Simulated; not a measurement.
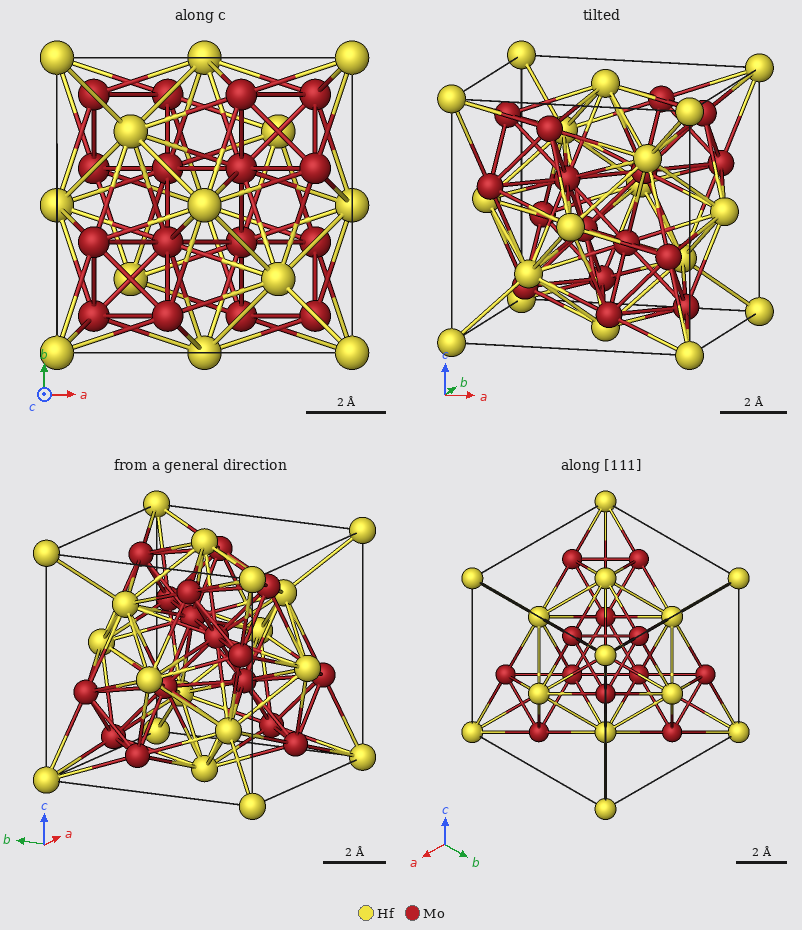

An orthographic ball-and-stick view of the structure, along the c axis, slightly off an axis, from a general direction and along [111]. The frame is the conventional unit cell; atoms at its boundary are shown with their periodic copies.

### Formula?

HfMo₂. The cell holds 8 Hf, 16 Mo, counting shared atoms by their share.

### To which lattice type does it belong?

Face-centred cubic.

### Give the space group.

Fd-3m (No. 227), with Hf on 8a and Mo on 16d.

### To which structure type does it belong?

Cubic Laves phase (C15, MgCu₂ type).

### How far does the bonding extend?

The bonds build a three-dimensional framework.

Provenance: a structure listed in the Materials Project. Earlier steps of the study may have refined or changed the cell and positions. A calculation with the program used it as input.

The PBE single point behind this (6 atoms in its input) took 3.6 s of wall time on one thread (processor not recorded). Command: `dft run input.yaml --threads 1 --pin off --max-ram 2560MiB --backend cpu --events-out ev --progress --plain --runs-dir out`. The program was a development build.
